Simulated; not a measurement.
HfTi9O20 (cell with a defect)

The calculation's input:

```
crystal:
  lattice:
    - [-5.6531885842, 1.8843961947, -4.7791519191]
    - [-1.8843961947, -5.6531885842, 4.7791519191]
    - [1.8843961947, 5.6531885842, 4.7791519191]
  atoms:
    - { symbol: Hf, position: [0.4, 0.6, 0.8] }
    - { symbol: Ti, position: [0.0, 0.0, 0.0] }
    - { symbol: Ti, position: [0.8, 0.2, 0.6] }
    - { symbol: Ti, position: [0.6, 0.4, 0.2] }
    - { symbol: Ti, position: [0.2, 0.8, 0.4] }
    - { symbol: Ti, position: [0.7, 0.55, 0.65] }
    - { symbol: Ti, position: [0.3, 0.95, 0.85] }
    - { symbol: Ti, position: [0.1, 0.15, 0.45] }
    - { symbol: Ti, position: [0.9, 0.35, 0.05] }
    - { symbol: Ti, position: [0.5, 0.75, 0.25] }
    - { symbol: O, position: [0.7, 0.7574304757, 0.8574304757] }
    - { symbol: O, position: [0.3, 0.1574304757, 0.0574304757] }
    - { symbol: O, position: [0.1, 0.3574304757, 0.6574304757] }
    - { symbol: O, position: [0.9, 0.5574304757, 0.2574304757] }
    - { symbol: O, position: [0.5, 0.9574304757, 0.4574304757] }
    - { symbol: O, position: [0.6, 0.6074304757, 0.4074304757] }
    - { symbol: O, position: [0.2, 0.0074304757, 0.6074304757] }
    - { symbol: O, position: [1.0, 0.2074304757, 0.2074304757] }
    - { symbol: O, position: [0.8, 0.4074304757, 0.8074304757] }
    - { symbol: O, position: [0.4, 0.8074304757, 0.0074304757] }
    - { symbol: O, position: [0.7, 0.3425695243, 0.4425695243] }
    - { symbol: O, position: [0.3, 0.7425695243, 0.6425695243] }
    - { symbol: O, position: [0.1, 0.9425695243, 0.2425695243] }
    - { symbol: O, position: [0.9, 0.1425695243, 0.8425695243] }
    - { symbol: O, position: [0.5, 0.5425695243, 0.0425695243] }
    - { symbol: O, position: [0.4, 0.3925695243, 0.5925695243] }
    - { symbol: O, position: [1.0, 0.7925695243, 0.7925695243] }
    - { symbol: O, position: [0.8, 0.9925695243, 0.3925695243] }
    - { symbol: O, position: [0.6, 0.1925695243, 0.9925695243] }
    - { symbol: O, position: [0.2, 0.5925695243, 0.1925695243] }
  host:
    lattice:
      - [-1.8843961947, 1.8843961947, 4.7791519191]
      - [1.8843961947, -1.8843961947, 4.7791519191]
      - [1.8843961947, 1.8843961947, -4.7791519191]
    atoms:
      - { symbol: Ti, position: [0.0, 0.0, 0.0] }
      - { symbol: Ti, position: [0.75, 0.25, 0.5] }
      - { symbol: O, position: [0.9574304757, 0.4574304757, 0.5] }
      - { symbol: O, position: [0.2074304757, 0.2074304757, 0.0] }
      - { symbol: O, position: [0.5425695243, 0.0425695243, 0.5] }
      - { symbol: O, position: [0.7925695243, 0.7925695243, 0.0] }
basis:
  ecutwfc: 420
  xc_grid: 2
kpoints:
  mp_grid: { grid: [2, 2, 2], shift: [0.5, 0.5, 0.5] }
hamiltonian:
  xc: pbesol
scf:
  occupations: { method: gaussian, width: 0.02 }
output:
  forces: true
  stress: false
  eigenvalues: true
  charged_corrections: { defect_position: [0.4, 0.6, 0.8] }
  write_density: true
  write_potential: true
  elf: true
  volumetric_format: npy
relax:
  adjacent_minimum: "off"
  f_tol: 0.03
  max_steps: 40
```

Launched as:

```sh
dft run input.yaml --threads 8 --pin off --max-ram 16384MiB --backend cpu --events-out ev --progress --plain --runs-dir out
```

The fields are those of the run's last geometry, not of the input's.

Computed without spin polarisation.

These are results of DFT PBEsol, scalar-relativistic, plane waves, PAW, not measurements.

The density is the valence pseudo-density of a PAW calculation; it isn't the true density close to the nuclei.

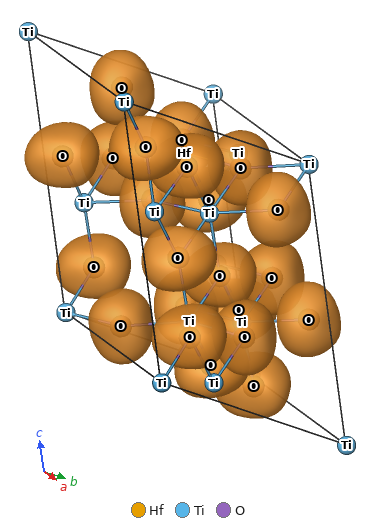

Figure 1. Isosurface of the electron localisation function at 0.6 (orange), seen slightly off an axis. Core shells and regions of very low density are left out. Sticks mark near contacts.

> Identify the bonds, lone pairs and shells in this picture.

The surface consists of 20 regions wrapped around O (the valence shell of each), counted in one cell of 30 atoms. Any copies at cell faces, edges or corners count once. Along the contacts the grid gives the following. Ti–O (1.90 Å): the ELF peaks at about 0.80 in the valence shell of O, 0.6 Å from its nucleus, and is about 0.25 at the midpoint: no shared electron pair shows on this line. Hf–O (2.01 Å): the ELF peaks at about 0.85 in the valence shell of O, 0.6 Å from its nucleus, and drops to about 0.20 between the two atoms; no shared electron pair shows on this line.

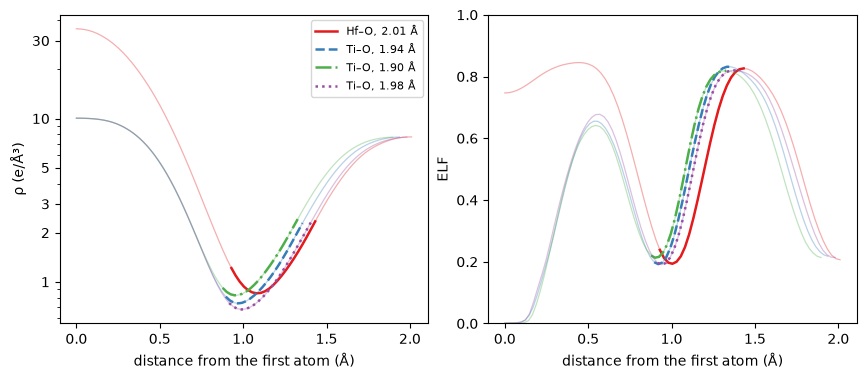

Figure 2. Valence pseudo-density and ELF along straight lines between neighbouring atoms. Thin, pale parts lie inside the atomic spheres.

> What can be read from the curves?

Hf–O (2.01 Å): ρ is about 0.93 e/Å³ halfway; the ELF peaks at about 0.85 in the valence shell of O, 0.6 Å from its nucleus, and drops to about 0.20 between the two atoms; no shared electron pair shows on this line.
Ti–O (1.94 Å): ρ is about 0.74 e/Å³ halfway; the ELF peaks at about 0.85 in the valence shell of O, 0.6 Å from its nucleus, and is about 0.20 at the midpoint (no shared electron pair shows on this line).
Ti–O (1.90 Å): ρ is about 0.83 e/Å³ halfway; the ELF peaks at about 0.80 in the valence shell of O, 0.6 Å from its nucleus, and is about 0.25 at the midpoint: no localised pair shows between them.
Ti–O (1.98 Å): the density is about 0.68 e/Å³ at the midpoint; the ELF peaks at about 0.80 in the valence shell of O, 0.6 Å from its nucleus, and is about 0.20 at the midpoint: no localised pair shows between them.

> Metal or insulator at this level of theory?

It is gapped, with a Kohn–Sham gap of 2.4 eV on the k-point mesh, an upper bound to the gap of this method.

Run time: the PBEsol relaxation behind this (30 atoms in its input) took 38 s of wall time on 8 threads of Arm Neoverse V1, with a peak memory of 1.1 GiB. The machine was shared with other jobs. The program was a development build.
